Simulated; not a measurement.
System: TaMo, space group Cmmm (No. 65).

Starting cell:
```xyz
4
Lattice="3.2359 0.0000 0.0000 0.0000 4.6594 0.0000 0.0000 0.0000 4.4818" Properties=species:S:1:pos:R:3 pbc="T T T"
Ta    1.6180    0.0000    2.2409
Ta    0.0000    2.3297    2.2409
Mo    0.0000    0.0000    0.0000
Mo    1.6180    2.3297    0.0000
```

Input of one of the runs behind the figure:
```
crystal:
  lattice:
    - [3.2359139976, 0.0, 0.0]
    - [0.0, 4.6593621204, 0.0]
    - [0.0, 0.0, 4.4817723877]
  atoms:
    - { symbol: Ta, position: [0.5, 0.0, 0.5] }
    - { symbol: Ta, position: [0.0, 0.5, 0.5] }
    - { symbol: Mo, position: [0.0, 0.0, 0.0] }
    - { symbol: Mo, position: [0.5, 0.5, 0.0] }
basis:
  ecutwfc: 420
kpoints:
  mp_grid: { grid: [14, 10, 10] }
hamiltonian:
  xc: pbe
scf:
  occupations: { method: gaussian, width: 0.1 }
output:
  forces: true
  stress: true
  eigenvalues: true
```

Calculation: energy, stress and cell of a relaxed crystal along a series of strains, atoms and what the cell freedom names relaxed within the symmetry; plane waves with PAW datasets, Γ-centred k mesh; energies extrapolated to zero smearing. Level: PBE, no spin polarisation.

- wave cutoff: 420 eV
- k mesh: 14×10×10
- occupations: Gaussian
- smearing width: 0.1 eV
- strain kind: biaxial in the ab plane
- cell freedom: length and tilt of c free

Describe the result: the energy change and volume change against strain. The strain takes the values −3, −2, −1, 0, 1, 2, 3 %.

The energy rises on both sides of the starting structure, which is therefore the lowest of these points. The energy change is 32.01 meV/atom at strain −3 % and 27.11 meV/atom at 3 %; the lowest computed point is at strain 0 % (0.00 meV/atom), in a single well. The volume change rises from −2.76 % at strain −3 % to 3.05 % at 3 %. The solid is metallic at every point.

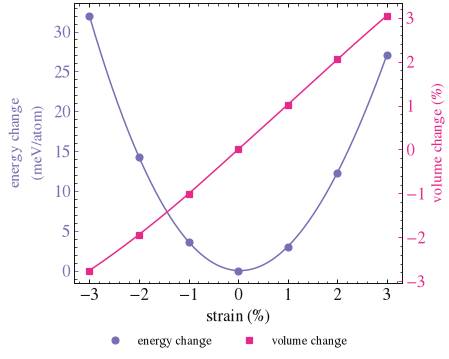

Keep in mind: given cell holds a small stress on this mesh.

Wall-clock times with 4 atoms in the input: PBE single point, 14 s; PBE cell relaxation (6 runs), 63 to 87 s each. They ran on one thread (processor not recorded). This isn't a like-for-like benchmark. The program was a development build.
